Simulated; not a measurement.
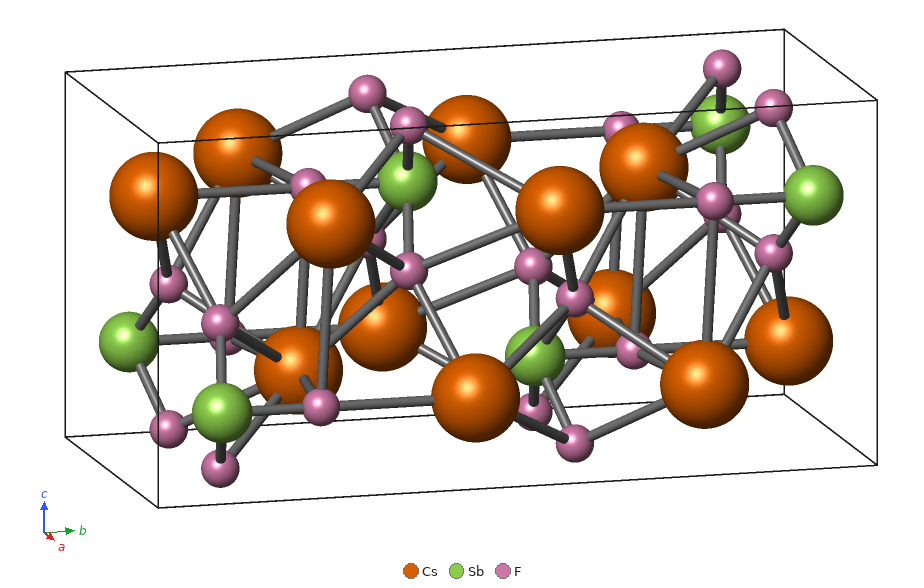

The crystal in a ball-and-stick representation, seen slightly off an axis. The conventional unit cell is drawn as a box.

Cs2SbF5, space group Cmcm (No. 63), a = 6.641 Å, b = 14.324 Å, c = 7.165 Å, α = 90.00°, β = 90.00°, γ = 90.00°. Starting structure: a structure listed in the Materials Project. Earlier steps of the study may have refined or changed the cell and positions. The program was used for an electronic-structure calculation on it.

This one geometry was computed with an electronic-structure code (DFT, plane waves, PAW) at five levels of theory: r2SCAN, PBE, PBE0, HSE06 and PBE with spin-orbit coupling. It was relaxed beforehand with r2SCAN.

Which level gives the highest pressure at this volume, and what does that say about its equilibrium volume?

Answer. Highest: PBE (2.7 GPa) and PBE with spin-orbit coupling (2.7 GPa), which points to the largest equilibrium volume. Lowest, with the smallest volume: r2SCAN (0.0 GPa). Levels within 0.5 GPa of each other can't be told apart.

How does the band gap change with the level of theory?

Answer. PBE with spin-orbit coupling: a gap of 4.87 eV, indirect; PBE: a gap of 4.90 eV, indirect; r2SCAN: a gap of 5.39 eV, indirect; HSE06: a gap of 6.17 eV, indirect; PBE0: a gap of 6.91 eV, indirect.

Collect the results in a table.

Answer.
| level | cutoff (eV) | k-mesh of the run's cell | gap (eV) | pressure (GPa) |
| --- | --- | --- | --- | --- |
| r2SCAN | 500 | 4×4×4 | 5.39 | 0.0 |
| PBE | 420 | 4×4×4 | 4.90 | 2.7 |
| PBE0 | 420 | 4×4×2 | 6.91 | 0.6 |
| HSE06 | 420 | 4×4×2 | 6.17 | 0.7 |
| PBE with spin-orbit coupling | 420 | 4×4×4 | 4.87 | 2.7 |

Gaps are taken on the k-mesh, the band path or extra points of each run.

Time and hardware: 5 timed runs behind this (inputs of 16 atoms) took 8.8 s to 3.3 min of wall time each (median 21 s), on one NVIDIA H100 GPU, with 2 threads of AMD EPYC 7R13 (Zen 3). Among them: r2SCAN single point, 8.8 s; PBE band structure, 21 s; PBE0 single point, 2.9 min; HSE06 single point, 3.3 min. Each time covers all that its run computed. The hosts were shared, so the times are rough. The program was a development build.
